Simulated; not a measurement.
**Nudged elastic band of NaZr$_{8}$S$_{16}$ (charge +1) (part 1 of 3)**

System: NaZr$_{8}$S$_{16}$ (defect cell, 25 atoms in the cell, total charge +1).
Method: DFT PBE, scalar-relativistic, plane waves, PAW, no spin polarisation.

The structure derives from a Materials Project entry. It belongs to a series of runs on one base structure; here: climbing-image band for the jump of Na by 3.69 A. Figures and captions count atoms from 1; the log counts them from 0 in places.

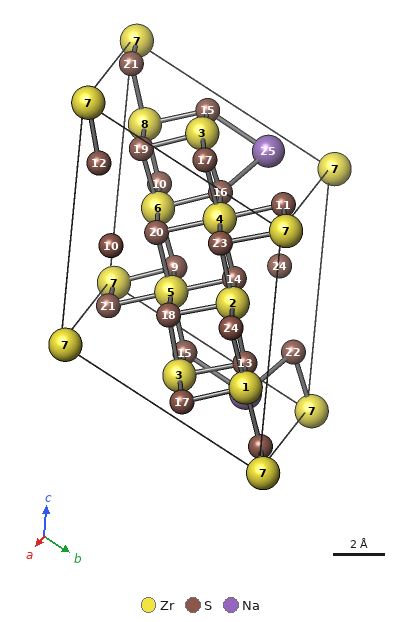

The starting structure (ball-and-stick view of the cell of the calculation, seen slightly off an axis; atoms are numbered from 1 in the order of the input). An atom can appear more than once, as a periodic image. Near neighbours in the periodic cell (some may lie outside the picture): Zr has 6 S at 2.53 to 2.64 Å; S has 3 Zr at 2.53 to 2.59 Å; S has 1 Na at 2.87 to 2.88 Å and 3 Zr at 2.57 to 2.64 Å; Na has 6 S at 2.87 to 2.88 Å.

**The input**
```yaml
crystal:
  lattice:
    - [-5.5278126792, -3.1914841384, 6.7579064593]
    - [-5.5278126792, -3.1914841384, -6.7579064593]
    - [9.213021132, -3.1914841384, 0.0]
  atoms:
    - { symbol: Zr, position: [0.8751777022, 0.8752986274, 0.2504633303] }
    - { symbol: Zr, position: [0.7499769531, 0.7500207617, 0.5000139083] }
    - { symbol: Zr, position: [0.5180820162, 0.4813642442, -2.7966e-06] }
    - { symbol: Zr, position: [0.624754222, 0.6247924652, 0.7495390112] }
    - { symbol: Zr, position: [0.3764134435, 0.3764168523, 0.252809738] }
    - { symbol: Zr, position: [0.2500230469, 0.2499792383, 0.4999883488] }
    - { symbol: Zr, position: [-0.0182104675, 0.0188072583, 5.406e-06] }
    - { symbol: Zr, position: [0.1235664694, 0.1235781126, 0.7471352997] }
    - { symbol: S, position: [0.1028096825, 0.3267357371, 0.2577489885] }
    - { symbol: S, position: [0.9762888107, 0.1901853966, 0.4989941342] }
    - { symbol: S, position: [0.7164367404, 0.9402251976, -1.46569e-05] }
    - { symbol: S, position: [0.8450525048, 0.0689970615, 0.7422490098] }
    - { symbol: S, position: [0.5993789153, 0.8046657618, 0.242539079] }
    - { symbol: S, position: [0.4772826072, 0.6911694277, 0.5010182291] }
    - { symbol: S, position: [0.2352899259, 0.4394583152, 2.7966e-06] }
    - { symbol: S, position: [0.3568456725, 0.5620938605, 0.7574120179] }
    - { symbol: S, position: [0.783488255, 0.559893971, 2.9485e-05] }
    - { symbol: S, position: [0.6549016256, 0.4310638429, 0.2577030375] }
    - { symbol: S, position: [0.3971904547, 0.1733442918, 0.7422945884] }
    - { symbol: S, position: [0.5237368091, 0.309883877, 0.5010289383] }
    - { symbol: S, position: [0.2646233027, 0.0605681599, -6.0743e-06] }
    - { symbol: S, position: [0.1430473091, 0.9379277578, 0.2424924647] }
    - { symbol: S, position: [0.9005511043, 0.6954271685, 0.7574688099] }
    - { symbol: S, position: [0.0226691273, 0.8088658343, 0.4989515055] }
    - { symbol: Na, position: [0.2499068944, 0.7500673286, -2.24672e-05] }
total_charge: 1
basis:
  ecutwfc: 420
  xc_grid: 2
kpoints:
  mp_grid: { grid: [2, 2, 2], shift: [0.5, 0.5, 0.5] }
hamiltonian:
  xc: pbe
scf:
  occupations: { method: gaussian, width: 0.02 }
output:
  forces: true
neb:
  images: 3
  f_tol: 0.05
  max_iterations: 70
  order_check: false
  final_atoms:
    - { symbol: Zr, position: [0.8930820162, 0.8563642442, 0.2499972034] }
    - { symbol: Zr, position: [0.7514134435, 0.7514168523, 0.502809738] }
    - { symbol: Zr, position: [0.4985664694, 0.4985781126, -0.0028647003] }
    - { symbol: Zr, position: [0.6250230469, 0.6249792383, 0.7499883488] }
    - { symbol: Zr, position: [0.3567895325, 0.3938072583, 0.250005406] }
    - { symbol: Zr, position: [0.2501777022, 0.2502986274, 0.5004633303] }
    - { symbol: Zr, position: [-0.000245778, -0.0002075348, -0.0004609888] }
    - { symbol: Zr, position: [0.1249769531, 0.1250207617, 0.7500139083] }
    - { symbol: S, position: [0.0914367404, 0.3152251976, 0.2499853431] }
    - { symbol: S, position: [0.9743789153, 0.1796657618, 0.492539079] }
    - { symbol: S, position: [0.7318456725, 0.9370938605, 0.0074120179] }
    - { symbol: S, position: [0.8522826072, 0.0661694277, 0.7510182291] }
    - { symbol: S, position: [0.6102899259, 0.8144583152, 0.2500027966] }
    - { symbol: S, position: [0.4778096825, 0.7017357371, 0.5077489885] }
    - { symbol: S, position: [0.2200525048, 0.4439970615, -0.0077509902] }
    - { symbol: S, position: [0.3512888107, 0.5651853966, 0.7489941342] }
    - { symbol: S, position: [0.7721904547, 0.5483442918, -0.0077054116] }
    - { symbol: S, position: [0.6396233027, 0.4355681599, 0.2499939257] }
    - { symbol: S, position: [0.3976691273, 0.1838658343, 0.7489515055] }
    - { symbol: S, position: [0.5180473091, 0.3129277578, 0.4924924647] }
    - { symbol: S, position: [0.2755511043, 0.0704271685, 0.0074688099] }
    - { symbol: S, position: [0.158488255, 0.934893971, 0.250029485] }
    - { symbol: S, position: [0.8987368091, 0.684883877, 0.7510289383] }
    - { symbol: S, position: [0.0299016256, 0.8060638429, 0.5077030375] }
    - { symbol: Na, position: [0.6249068944, 1.1250673286, 0.2499775328] }
```

Machine: 4 threads of Arm Neoverse V1, 24 GiB of memory available, shared host.

Run as:
```bash
dft run input.yaml --threads 4 --pin off --max-ram 10240MiB --backend cpu --events-out ev --progress --plain --runs-dir out
```

**What the program printed**
```
Warning: neb: disabling space-group detection — the band's intermediate images generally break the endpoint symmetry, so no spatial operation reduces the k-mesh or symmetrises the density, except that a semilocal band can use its path's symmetry ahead of convergence; time reversal is kept, so that k and −k are solved as one point where they differ and the mesh holds both, and exact exchange and, on two spinor components, a DFT+U term hold to it where the run has them: on two components no moment then forms, and a state that bears one, which a typed moment (crystal.atoms[].spin; refused beside efield: under a hybrid functional) reaches, can lie lower, under hf by electronvolts; crystal.symmetry.detect: false (a key that needs symmetry detection or time reversal refuses this as the deck is read) with time_reversal: false beside it drops time reversal too
Engine: dft, aarch64-unknown-linux-gnu
Pseudopotentials: kind: paw
Pseudopotential: Zr, paw, valence charge 12, recommended cutoff 420 eV (normal), Zr.paw
Pseudopotential: S, paw, valence charge 6, recommended cutoff 420 eV (normal), S.paw
Pseudopotential: Na, paw, valence charge 9, recommended cutoff 420 eV (normal), Na.paw
Functional definition: PBE
  parameter kappa = 0.804
  parameter beta = 0.06672455060314922
  exchange = pbe_x(kappa = kappa, mu = beta*pi^2/3)
  correlation = pbe_c(beta = beta)
parallel-image band execution: 3 concurrent image workers
NEB image 0
Crystal: 25 atoms, lattice volume = 635.853 Å³
Basis set: ecut = 420 eV, 12415 PW (Γ), exchange–correlation on 128×128×144 points (8 copies of the dense FFT grid, shifted against one another)
Bands: 125, of which v1, the nominal top of the filled ones, is band 100 counted from 1 (99 counted from 0)
Symmetry: 1 space group operations
k-points: 4 of 8 (time reversal used)
Non-local potential: Zr, projectors of the file, l = 0: 3, l = 1: 2, l = 2: 2, l = 3: 2
Non-local potential: S, projectors of the file, l = 0: 2, l = 1: 2, l = 2: 2
Non-local potential: Na, projectors of the file, l = 0: 3, l = 1: 2, l = 2: 1
PAW form: soft (Blöchl's): semilocal exchange-correlation on the pseudo side does not see the compensation charge
PAW one-centre angular grid: Zr, 590 points (default); XC on 64 Gauss nodes
PAW one-centre angular grid: S, 110 points (default); XC on 64 Gauss nodes
PAW one-centre angular grid: Na, 110 points (default); XC on 64 Gauss nodes
Initial density: superposition of atomic densities (neutral atoms scaled as one to the charged cell's electrons: chi_scale 0, normalization atom), corrected by the library's trained network
Initial wavefunctions: pseudopotential atomic-orbital guess
Functional: x = pbe(κ = 0.804, μ = 0.2195149727645171), c = pbe(β = 0.06672455060314922)
SCF iter   1: F=—  HF=-49436.243256 eV  |F-HF|=—  |Δ(HF+E_count)|=         —  Δρ=7.56e-3  dr2=1.14e0  ethr=1.77e-3  ⟨swp⟩=5.8  Hψ=1930  notcnv=0  defer=18
preconditioner: auto → Resta (q_TF=auto, 2.250 Å⁻¹)  ε∞=6.5  [insulator: Δε(μ)=1.416 eV  Ē_g=7.081 eV  σ=0.020 eV  W_gap=1.00  n_scr=128 (ndim 8)  ℏωp=16.7 eV  f_vac=0.132  D(μ)=0.00/eV (n_scr^D=0)  ε∞_Penn≈6.5]
SCF iter   2: F=—  HF=-49436.007513 eV  |F-HF|=—  |Δ(HF+E_count)|=   2.36e-1  Δρ=2.27e-3  dr2=7.31e-2  ethr=5.68e-4  ⟨swp⟩=3.0  Hψ=875  notcnv=0  defer=69
SCF iter   3: F=—  HF=-49435.991083 eV  |F-HF|=—  |Δ(HF+E_count)|=   1.64e-2  Δρ=9.66e-4  dr2=1.94e-2  ethr=3.66e-5  ⟨swp⟩=3.0  Hψ=862  notcnv=0  defer=69
SCF iter   4: F=—  HF=-49435.985605 eV  |F-HF|=—  |Δ(HF+E_count)|=   5.48e-3  Δρ=2.68e-4  dr2=1.66e-3  ethr=9.72e-6  ⟨swp⟩=2.0  Hψ=643  notcnv=0  defer=69
SCF iter   5: F=—  HF=-49435.985505 eV  |F-HF|=—  |Δ(HF+E_count)|=   1.00e-4  Δρ=1.27e-4  dr2=1.76e-4  ethr=8.31e-7  ⟨swp⟩=2.0  Hψ=829  notcnv=0  defer=69
SCF iter   6: F=—  HF=-49435.985604 eV  |F-HF|=—  |Δ(HF+E_count)|=   9.91e-5  Δρ=4.39e-5  dr2=1.84e-5  ethr=8.80e-8  ⟨swp⟩=2.0  Hψ=831  notcnv=0  defer=69
SCF iter   7: F=—  HF=-49435.986148 eV  |F-HF|=—  |Δ(HF+E_count)|=   5.44e-4  Δρ=1.32e-5  dr2=2.03e-6  ethr=9.20e-9  ⟨swp⟩=2.0  Hψ=881  notcnv=0  defer=69
SCF iter   8: F=—  HF=-49435.986152 eV  |F-HF|=—  |Δ(HF+E_count)|=   3.71e-6  Δρ=5.40e-6  dr2=4.33e-7  ethr=1.02e-9  ⟨swp⟩=2.0  Hψ=686  notcnv=0  defer=69
SCF iter   9: F=-49435.986152 eV  HF=-49435.986152 eV  |F-HF|=3.50e-8  |Δ(HF+E_count)|=   4.16e-7  Δρ=1.47e-6  dr2=1.95e-8  ethr=5.00e-11  ⟨swp⟩=4.0  Hψ=1572  notcnv=0
SCF 1 converged in 9 iterations: F = -49435.986152 eV  dr2 = 1.95e-8
  greatest PAW one-centre occupation: 0.999 electrons in one spin orbital (limit 2), on the Na atom at site 24 (counted from 0), in its partial waves of l = 0
NSCF: frozen V_eff on 4 k-points
NEB image 4
SCF iter   1: F=—  HF=-49436.243453 eV  |F-HF|=—  |Δ(HF+E_count)|=         —  Δρ=7.56e-3  dr2=1.14e0  ethr=1.77e-3  ⟨swp⟩=5.8  Hψ=1925  notcnv=0  defer=17
SCF iter   2: F=—  HF=-49436.007522 eV  |F-HF|=—  |Δ(HF+E_count)|=   2.36e-1  Δρ=2.27e-3  dr2=7.31e-2  ethr=5.69e-4  ⟨swp⟩=3.0  Hψ=875  notcnv=0  defer=69
SCF iter   3: F=—  HF=-49435.991090 eV  |F-HF|=—  |Δ(HF+E_count)|=   1.64e-2  Δρ=9.67e-4  dr2=1.94e-2  ethr=3.65e-5  ⟨swp⟩=3.0  Hψ=862  notcnv=0  defer=69
SCF iter   4: F=—  HF=-49435.985618 eV  |F-HF|=—  |Δ(HF+E_count)|=   5.47e-3  Δρ=2.68e-4  dr2=1.66e-3  ethr=9.72e-6  ⟨swp⟩=2.0  Hψ=643  notcnv=0  defer=69
SCF iter   5: F=—  HF=-49435.985512 eV  |F-HF|=—  |Δ(HF+E_count)|=   1.07e-4  Δρ=1.27e-4  dr2=1.75e-4  ethr=8.30e-7  ⟨swp⟩=2.0  Hψ=829  notcnv=0  defer=69
SCF iter   6: F=—  HF=-49435.985594 eV  |F-HF|=—  |Δ(HF+E_count)|=   8.22e-5  Δρ=4.39e-5  dr2=1.82e-5  ethr=8.77e-8  ⟨swp⟩=2.0  Hψ=831  notcnv=0  defer=69
SCF iter   7: F=—  HF=-49435.986148 eV  |F-HF|=—  |Δ(HF+E_count)|=   5.54e-4  Δρ=1.32e-5  dr2=2.01e-6  ethr=9.09e-9  ⟨swp⟩=2.0  Hψ=881  notcnv=0  defer=69
SCF iter   8: F=—  HF=-49435.986152 eV  |F-HF|=—  |Δ(HF+E_count)|=   3.69e-6  Δρ=5.39e-6  dr2=4.35e-7  ethr=1.01e-9  ⟨swp⟩=2.0  Hψ=686  notcnv=0  defer=69
SCF iter   9: F=-49435.986152 eV  HF=-49435.986152 eV  |F-HF|=3.43e-8  |Δ(HF+E_count)|=   4.11e-7  Δρ=1.47e-6  dr2=1.98e-8  ethr=5.00e-11  ⟨swp⟩=4.0  Hψ=1572  notcnv=0
SCF 2 converged in 9 iterations: F = -49435.986152 eV  dr2 = 1.98e-8
NSCF: frozen V_eff on 4 k-points
NEB end point (image 0): max|allowed force component| = 5.562e-3 eV/Å (the criterion of neb.relax_end_points is 1.000e-2)
NEB end point (image 4): max|allowed force component| = 5.561e-3 eV/Å (the criterion of neb.relax_end_points is 1.000e-2)
NEB image 1
SCF iter   1: F=—  HF=-49435.810365 eV  |F-HF|=—  |Δ(HF+E_count)|=         —  Δρ=7.65e-3  dr2=1.18e0  ethr=1.77e-3  ⟨swp⟩=5.8  Hψ=1907  notcnv=0  defer=25
preconditioner: auto → Resta (q_TF=auto, 2.250 Å⁻¹)  ε∞=6.5  [insulator: Δε(μ)=1.394 eV  Ē_g=7.083 eV  σ=0.020 eV  W_gap=1.00  n_scr=128 (ndim 8)  ℏωp=16.7 eV  f_vac=0.135  D(μ)=0.00/eV (n_scr^D=0)  ε∞_Penn≈6.5]
SCF iter   2: F=—  HF=-49435.566197 eV  |F-HF|=—  |Δ(HF+E_count)|=   2.44e-1  Δρ=2.29e-3  dr2=7.62e-2  ethr=5.92e-4  ⟨swp⟩=3.0  Hψ=875  notcnv=0  defer=69
SCF iter   3: F=—  HF=-49435.549022 eV  |F-HF|=—  |Δ(HF+E_count)|=   1.72e-2  Δρ=9.80e-4  dr2=2.05e-2  ethr=3.81e-5  ⟨swp⟩=3.0  Hψ=862  notcnv=0  defer=69
SCF iter   4: F=—  HF=-49435.543198 eV  |F-HF|=—  |Δ(HF+E_count)|=   5.82e-3  Δρ=2.76e-4  dr2=1.74e-3  ethr=1.03e-5  ⟨swp⟩=2.0  Hψ=641  notcnv=0  defer=69
SCF iter   5: F=—  HF=-49435.543097 eV  |F-HF|=—  |Δ(HF+E_count)|=   1.02e-4  Δρ=1.28e-4  dr2=1.75e-4  ethr=8.68e-7  ⟨swp⟩=2.0  Hψ=829  notcnv=0  defer=69
SCF iter   6: F=—  HF=-49435.543193 eV  |F-HF|=—  |Δ(HF+E_count)|=   9.62e-5  Δρ=4.46e-5  dr2=1.69e-5  ethr=8.73e-8  ⟨swp⟩=2.0  Hψ=831  notcnv=0  defer=69
SCF iter   7: F=—  HF=-49435.543784 eV  |F-HF|=—  |Δ(HF+E_count)|=   5.91e-4  Δρ=1.28e-5  dr2=1.90e-6  ethr=8.44e-9  ⟨swp⟩=2.0  Hψ=848  notcnv=0  defer=69
SCF iter   8: F=—  HF=-49435.543787 eV  |F-HF|=—  |Δ(HF+E_count)|=   3.58e-6  Δρ=5.37e-6  dr2=4.69e-7  ethr=9.52e-10  ⟨swp⟩=2.0  Hψ=703  notcnv=0  defer=69
SCF iter   9: F=-49435.543787 eV  HF=-49435.543787 eV  |F-HF|=2.62e-8  |Δ(HF+E_count)|=   3.02e-7  Δρ=1.63e-6  dr2=2.86e-8  ethr=5.00e-11  ⟨swp⟩=3.0  Hψ=1967  notcnv=0
SCF 3 converged in 9 iterations: F = -49435.543787 eV  dr2 = 2.86e-8
NEB image 2
SCF iter   1: F=—  HF=-49435.166577 eV  |F-HF|=—  |Δ(HF+E_count)|=         —  Δρ=7.62e-3  dr2=1.18e0  ethr=1.77e-3  ⟨swp⟩=5.8  Hψ=1961  notcnv=0  defer=10
preconditioner: auto → Resta (q_TF=auto, 2.250 Å⁻¹)  ε∞=6.5  [insulator: Δε(μ)=1.385 eV  Ē_g=7.088 eV  σ=0.020 eV  W_gap=1.00  n_scr=128 (ndim 8)  ℏωp=16.7 eV  f_vac=0.136  D(μ)=0.00/eV (n_scr^D=0)  ε∞_Penn≈6.5]
SCF iter   2: F=—  HF=-49434.923036 eV  |F-HF|=—  |Δ(HF+E_count)|=   2.44e-1  Δρ=2.30e-3  dr2=7.83e-2  ethr=5.90e-4  ⟨swp⟩=3.0  Hψ=875  notcnv=0  defer=69
SCF iter   3: F=—  HF=-49434.905275 eV  |F-HF|=—  |Δ(HF+E_count)|=   1.78e-2  Δρ=9.91e-4  dr2=2.11e-2  ethr=3.91e-5  ⟨swp⟩=2.0  Hψ=726  notcnv=0  defer=69
SCF iter   4: F=—  HF=-49434.899420 eV  |F-HF|=—  |Δ(HF+E_count)|=   5.85e-3  Δρ=2.86e-4  dr2=1.79e-3  ethr=1.06e-5  ⟨swp⟩=2.0  Hψ=653  notcnv=0  defer=69
SCF iter   5: F=—  HF=-49434.899313 eV  |F-HF|=—  |Δ(HF+E_count)|=   1.06e-4  Δρ=1.29e-4  dr2=1.72e-4  ethr=8.93e-7  ⟨swp⟩=2.0  Hψ=831  notcnv=0  defer=69
SCF iter   6: F=—  HF=-49434.899387 eV  |F-HF|=—  |Δ(HF+E_count)|=   7.31e-5  Δρ=4.43e-5  dr2=1.83e-5  ethr=8.61e-8  ⟨swp⟩=2.0  Hψ=831  notcnv=0  defer=69
SCF iter   7: F=—  HF=-49434.900029 eV  |F-HF|=—  |Δ(HF+E_count)|=   6.43e-4  Δρ=1.25e-5  dr2=1.87e-6  ethr=9.13e-9  ⟨swp⟩=2.0  Hψ=831  notcnv=0  defer=69
SCF iter   8: F=—  HF=-49434.900032 eV  |F-HF|=—  |Δ(HF+E_count)|=   2.73e-6  Δρ=5.83e-6  dr2=5.69e-7  ethr=9.34e-10  ⟨swp⟩=2.2  Hψ=739  notcnv=0  defer=69
SCF iter   9: F=-49434.900032 eV  HF=-49434.900032 eV  |F-HF|=3.06e-8  |Δ(HF+E_count)|=   2.67e-7  Δρ=1.35e-6  dr2=2.26e-8  ethr=5.00e-11  ⟨swp⟩=3.0  Hψ=1995  notcnv=0
SCF 4 converged in 9 iterations: F = -49434.900032 eV  dr2 = 2.26e-8
  greatest PAW one-centre occupation: 1.000 electrons in one spin orbital (limit 2), on the Na atom at site 24 (counted from 0), in its partial waves of l = 0
NEB image 3
SCF iter   1: F=—  HF=-49435.810444 eV  |F-HF|=—  |Δ(HF+E_count)|=         —  Δρ=7.65e-3  dr2=1.18e0  ethr=1.77e-3  ⟨swp⟩=5.8  Hψ=1908  notcnv=0  defer=24
SCF iter   2: F=—  HF=-49435.566282 eV  |F-HF|=—  |Δ(HF+E_count)|=   2.44e-1  Δρ=2.29e-3  dr2=7.62e-2  ethr=5.92e-4  ⟨swp⟩=3.0  Hψ=875  notcnv=0  defer=69
SCF iter   3: F=—  HF=-49435.549107 eV  |F-HF|=—  |Δ(HF+E_count)|=   1.72e-2  Δρ=9.80e-4  dr2=2.05e-2  ethr=3.81e-5  ⟨swp⟩=3.0  Hψ=862  notcnv=0  defer=69
SCF iter   4: F=—  HF=-49435.543292 eV  |F-HF|=—  |Δ(HF+E_count)|=   5.82e-3  Δρ=2.76e-4  dr2=1.74e-3  ethr=1.03e-5  ⟨swp⟩=2.0  Hψ=641  notcnv=0  defer=69
SCF iter   5: F=—  HF=-49435.543178 eV  |F-HF|=—  |Δ(HF+E_count)|=   1.14e-4  Δρ=1.28e-4  dr2=1.75e-4  ethr=8.69e-7  ⟨swp⟩=2.0  Hψ=829  notcnv=0  defer=69
SCF iter   6: F=—  HF=-49435.543272 eV  |F-HF|=—  |Δ(HF+E_count)|=   9.41e-5  Δρ=4.46e-5  dr2=1.71e-5  ethr=8.75e-8  ⟨swp⟩=2.0  Hψ=831  notcnv=0  defer=69
SCF iter   7: F=—  HF=-49435.543870 eV  |F-HF|=—  |Δ(HF+E_count)|=   5.98e-4  Δρ=1.29e-5  dr2=1.93e-6  ethr=8.53e-9  ⟨swp⟩=2.0  Hψ=848  notcnv=0  defer=69
SCF iter   8: F=—  HF=-49435.543873 eV  |F-HF|=—  |Δ(HF+E_count)|=   3.58e-6  Δρ=5.41e-6  dr2=4.74e-7  ethr=9.67e-10  ⟨swp⟩=2.0  Hψ=703  notcnv=0  defer=69
SCF iter   9: F=-49435.543874 eV  HF=-49435.543874 eV  |F-HF|=2.66e-8  |Δ(HF+E_count)|=   3.08e-7  Δρ=1.63e-6  dr2=2.86e-8  ethr=5.00e-11  ⟨swp⟩=3.0  Hψ=1933  notcnv=0
SCF 5 converged in 9 iterations: F = -49435.543874 eV  dr2 = 2.86e-8
NEB iter   1: max|band force component| = 2.012e0 eV/Å  barrier→ = 1.0861 eV  barrier← = 1.0861 eV  Δτ_max = 0.1474 Å  (45 SCF iters)
NEB image 1
Initial density: handed on by an earlier stage of this run
Initial wavefunctions: those handed on with the density
iter 1 solved again at ethr=6.65e-5 eV; its pass at ethr=3.10e-3 eV (dr2=1.33e-1 eV) is discarded
```
